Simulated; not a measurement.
Single-point calculation, with input and output: SiO₂

The run: single-point calculation of SiO₂ (6 atoms in the cell). Method and program: DFT, PBE, plane waves, PAW, no spin polarisation.

The structure comes from a database or a generator, so it may or may not be a known phase. Some settings of this run were made unusual or wrong on purpose. Figures and captions count atoms from 1; the log counts them from 0 in places.

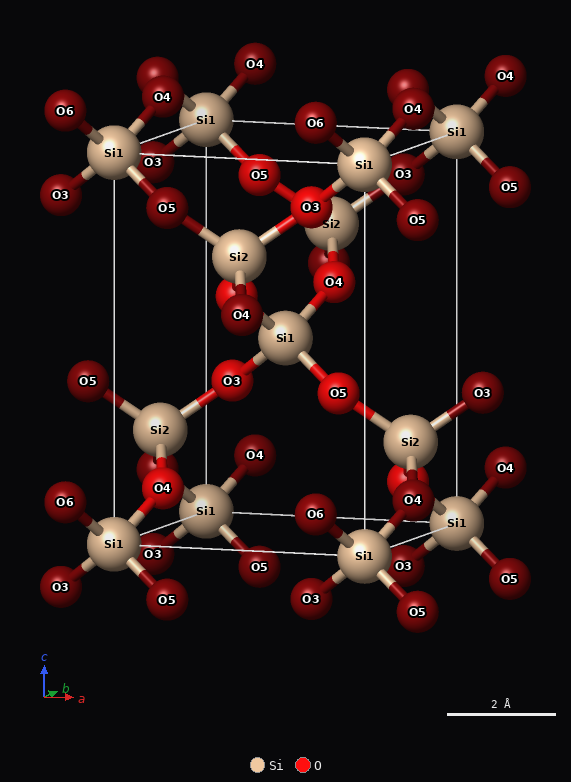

**Figure 1.** The input geometry (ball-and-stick view of the cell 2 times as large as that of the calculation, set on its symmetry axes, seen slightly off an axis; neighbours outside the cell are drawn fainter; atoms are numbered from 1 in the order of the input).

**Input**
```yaml
crystal:
  lattice:
    - [-2.4812114377, 2.4812114377, 3.6732453921]
    - [2.4812114377, -2.4812114377, 3.6732453921]
    - [2.4812114377, 2.4812114377, -3.6732453921]
  atoms:
    - { symbol: Si, position: [0.0, 0.0, 0.0] }
    - { symbol: Si, position: [0.75, 0.25, 0.5] }
    - { symbol: O, position: [0.9777784191, 0.625, 0.8527784191] }
    - { symbol: O, position: [0.375, 0.2277784191, 0.3527784191] }
    - { symbol: O, position: [0.7722215809, 0.125, 0.1472215809] }
    - { symbol: O, position: [0.875, 0.0222215809, 0.6472215809] }
basis:
  ecutwfc: 420
kpoints:
  mp_grid: { grid: [6, 6, 6] }
hamiltonian:
  xc: pbe
scf:
  occupations: { method: gaussian, width: 0.02 }
  convergence: { dr2_threshold: 1.0e-16 }
  max_iter: 50
output:
  forces: true
  eigenvalues: true
  stress: true
```

Hardware: 1 thread of AMD EPYC (Zen 3), 189 GiB of memory available, shared host.

Command:
```bash
dft run input.yaml --threads 1 --pin off --max-ram 2560MiB --backend cpu --events-out ev --progress --plain --runs-dir out
```

**Output**
```
Engine: dft, x86_64-unknown-linux-gnu
Pseudopotentials: kind: paw
Pseudopotential: Si, paw, valence charge 4, recommended cutoff 420 eV (normal), Si.paw
Pseudopotential: O, paw, valence charge 6, recommended cutoff 420 eV (normal), O.paw
Functional definition: PBE
  parameter kappa = 0.804
  parameter beta = 0.06672455060314922
  exchange = pbe_x(kappa = kappa, mu = beta*pi^2/3)
  correlation = pbe_c(beta = beta)
Crystal: 6 atoms, lattice volume = 90.456 Å³
Basis set: ecut = 420 eV, 1785 PW (Γ), exchange–correlation on 72×72×72 points (8 copies of the dense FFT grid, shifted against one another)
Bands: 22, of which v1, the nominal top of the filled ones, is band 16 counted from 1 (15 counted from 0)
Symmetry: 8 space group operations
Space group: I-42d (ITA 122), of the structure as read, at distance tolerance 4.5e-5 Å
k-points: 30 of 216 (time reversal used)
Non-local potential: Si, projectors of the file, l = 0: 2, l = 1: 2, l = 2: 2
Non-local potential: O, projectors of the file, l = 0: 2, l = 1: 2, l = 2: 1
PAW form: soft (Blöchl's): semilocal exchange-correlation on the pseudo side does not see the compensation charge
PAW one-centre angular grid: Si, 110 points (default); XC on 64 Gauss nodes
PAW one-centre angular grid: O, 110 points (default); XC on 64 Gauss nodes
Initial density: superposition of atomic densities (neutral atoms: chi_scale 0, normalization atom), corrected by the library's trained network
Initial wavefunctions: pseudopotential atomic-orbital guess
Functional: x = pbe(κ = 0.804, μ = 0.2195149727645171), c = pbe(β = 0.06672455060314922)
SCF iter   1: F=—  HF=-3548.199410 eV  |F-HF|=—  |Δ(HF+E_count)|=         —  Δρ=9.51e-4  dr2=2.15e-4  ethr=1.77e-3  ⟨swp⟩=7.1  Hψ=3949  notcnv=0
preconditioner: auto → none  [insulator: Δε(μ)=5.836 eV  Ē_g=16.504 eV  σ=0.020 eV  W_gap=1.00  n_scr=14 (ndim 8)  ℏωp=22.1 eV  f_vac=0.249  D(μ)=0.00/eV (n_scr^D=0)  ε∞_Penn≈2.8]
SCF iter   2: F=—  HF=-3548.201985 eV  |F-HF|=—  |Δ(HF+E_count)|=   2.58e-3  Δρ=5.26e-4  dr2=8.79e-5  ethr=6.70e-7  ⟨swp⟩=3.0  Hψ=1737  notcnv=0  defer=49
SCF iter   3: F=—  HF=-3548.202418 eV  |F-HF|=—  |Δ(HF+E_count)|=   4.34e-4  Δρ=2.19e-4  dr2=1.64e-5  ethr=2.75e-7  ⟨swp⟩=2.0  Hψ=976  notcnv=0  defer=19
automatic band count: iteration 3 solves 21 bands in place of 22: the levels show a gap, and the empty bands left out lie too high to hold charge; the band table lists the bands solved (type scf.n_extra_bands for more)
SCF iter   4: F=—  HF=-3548.202500 eV  |F-HF|=—  |Δ(HF+E_count)|=   8.15e-5  Δρ=6.56e-5  dr2=2.34e-6  ethr=5.14e-8  ⟨swp⟩=2.0  Hψ=1091  notcnv=0  defer=19
SCF iter   5: F=—  HF=-3548.202502 eV  |F-HF|=—  |Δ(HF+E_count)|=   2.35e-6  Δρ=2.40e-5  dr2=2.48e-7  ethr=7.31e-9  ⟨swp⟩=2.0  Hψ=971  notcnv=0  defer=19
SCF iter   6: F=—  HF=-3548.202502 eV  |F-HF|=—  |Δ(HF+E_count)|=   4.45e-9  Δρ=3.43e-6  dr2=4.43e-9  ethr=7.75e-10  ⟨swp⟩=3.2  Hψ=1352  notcnv=0  defer=19
SCF iter   7: F=—  HF=-3548.202502 eV  |F-HF|=—  |Δ(HF+E_count)|=   1.16e-9  Δρ=2.15e-7  dr2=1.81e-11  ethr=1.38e-11  ⟨swp⟩=2.1  Hψ=1027  notcnv=0  defer=19
SCF iter   8: F=—  HF=-3548.202502 eV  |F-HF|=—  |Δ(HF+E_count)|=  2.32e-11  Δρ=4.91e-8  dr2=9.05e-13  ethr=5.66e-14 (applied; sched 1.00e-12)  ⟨swp⟩=2.4  Hψ=1073  notcnv=0  defer=19
SCF iter   9: F=—  HF=-3548.202502 eV  |F-HF|=—  |Δ(HF+E_count)|=  4.55e-13  Δρ=1.26e-8  dr2=7.05e-14  ethr=2.83e-15 (applied; sched 1.00e-12)  ⟨swp⟩=3.0  Hψ=1140  notcnv=0  defer=19
SCF iter  10: F=—  HF=-3548.202502 eV  |F-HF|=—  |Δ(HF+E_count)|=    0.00e0  Δρ=7.50e-10  dr2=3.02e-16  ethr=2.20e-16 (applied; sched 1.00e-12)  ⟨swp⟩=2.7  Hψ=1094  notcnv=0  defer=19
SCF iter  11: F=-3548.202502 eV  HF=-3548.202502 eV  |F-HF|=9.09e-13  |Δ(HF+E_count)|=  9.09e-13  Δρ=6.85e-11  dr2=2.91e-18  ethr=1.00e-12  ⟨swp⟩=5.6  Hψ=1765  notcnv=0
SCF 1 converged in 11 iterations: F = -3548.202502 eV  dr2 = 2.91e-18
  greatest PAW one-centre occupation: 0.861 electrons in one spin orbital (limit 2), on the O atom at site 5 (counted from 0), in its partial waves of l = 0
```

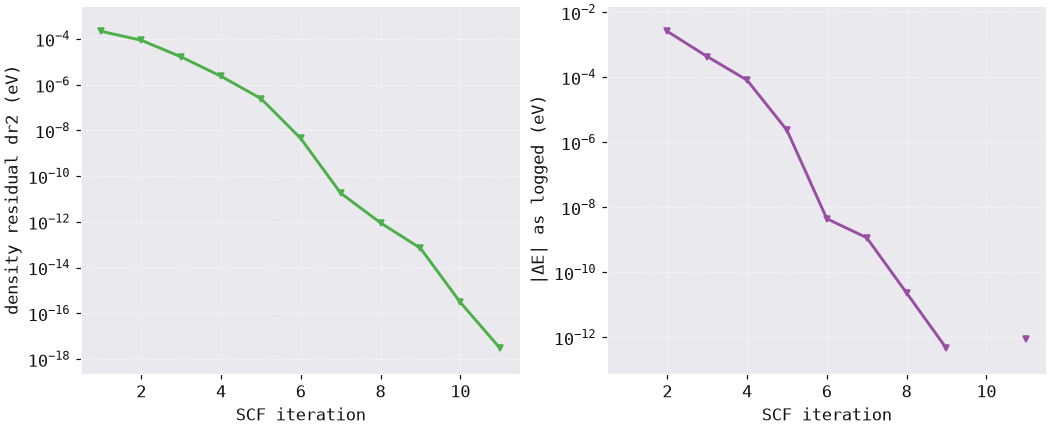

**Figure 2.** Convergence of the self-consistent field: density residual dr2 and size of the energy change against the SCF iteration. The residual falls at every step.

```
SCF converged after 11 iterations
Free energy (F): -3548.202502 eV
Harris-Foulkes:  -3548.202502 eV  (|F-HF|=9.09e-13)
Internal energy: -3548.202502 eV  (E = F + TS)
E sigma→0 (E₀):  -3548.202502 eV
Fermi energy:    3.615231 eV
--- Per-component energies (eV) ---
  E_band       = -188.821108
  E_kinetic    = 803.060649
  E_local      = -2324.412647  (includes V_loc(G=0)·N_el)
  E_nonlocal   = 239.859028
  E_hartree    = 859.488821
  E_xc         = -408.005588
  E_vxc        = -473.482958  (∫ρ·V_xc dr)
  E_paw        = -1662.165744  (= ΣΔE_a)
  E_vpaw       = -152.833216  (= ΣTr[D̂ρ^β])
  E_aug_tail   = 0.010394  (compensation charges beyond the density's cutoff)
  E_ewald      = -1056.037415
  E_smearing   = -0.000000  (= −TS)
  E_closure    = 0.000000  (closes the sum)
  Σ components = -3548.202502   (vs F -3548.202502, Δ=0.00e0)
--- Forces (eV/Å), atoms counted from 1 ---
  atom   1  Si     0.00000000    -0.00000000    -0.00000000
  atom   2  Si     0.00000000     0.00000000     0.00000000
  atom   3  O     -0.00000000     0.00258360     0.00000000
  atom   4  O      0.00258360    -0.00000000     0.00000000
  atom   5  O     -0.00000000    -0.00258360     0.00000000
  atom   6  O     -0.00258360     0.00000000     0.00000000
  max |Σ_I F_I| component: 1.90e-17 eV/Å
--- Stress (GPa, compression-positive) ---
        0.800608       0.000000       0.000000
        0.000000       0.800608       0.000000
        0.000000       0.000000       0.858655
  P = ⅓ Tr σ = 0.8200 GPa (8.200 kbar)
--- Band table (eV; the first three rows and the last of 30) ---
  k-point 0: bands = ["-18.3645", "-16.3397", "-16.3397", "-16.2699", "-8.3465", "-4.6942", "-4.6942", "-4.3957", "-1.7705", "-1.2845", "-0.8072", "-0.8072", "-0.7465", "-0.0743", "0.6962", "0.6962", "6.5342", "9.4566", "11.3300", "11.3931", "11.3931"]
  k-point 1: bands = ["-18.2538", "-16.5143", "-16.3457", "-16.2845", "-8.0739", "-4.9357", "-4.5592", "-4.2652", "-1.8455", "-1.1992", "-1.1271", "-0.8531", "-0.8135", "0.0078", "0.6206", "0.6303", "7.1139", "9.7908", "10.5987", "11.1649", "12.1309"]
  k-point 2: bands = ["-17.9388", "-16.9491", "-16.3539", "-16.3183", "-7.3585", "-5.5465", "-4.2443", "-4.0649", "-1.9856", "-1.6018", "-1.1608", "-1.1471", "-0.6249", "0.0541", "0.4507", "0.4942", "8.4644", "10.3110", "10.3456", "10.9493", "11.9382"]
  k-point 29: bands = ["-17.4596", "-17.4596", "-16.3728", "-16.3728", "-6.2336", "-6.2336", "-4.1228", "-4.1228", "-1.6846", "-1.6846", "-1.2952", "-1.2952", "-0.7450", "-0.7450", "0.4251", "0.4251", "9.5578", "9.5578", "10.7519", "10.7519", "12.2695"]
```

**What the run reported**

- outcome: converged
- space group (tolerance 0.01 Å): I-42d (122)
- electrons treated: 32
- free energy: −3548.2025 eV
- Fermi energy: 3.615 eV
- gap on the k-point mesh: 5.84 eV
- pressure: 0.82 GPa
- largest force (length of the vector): 0.003 eV/Å
- wall time: 17 s
- peak memory: 0.34 GiB

**Notes**

A setting was made wrong on purpose: an extremely tight threshold (`scf.convergence.dr2_threshold`). The threshold was met all the same, at the cost of more iterations.
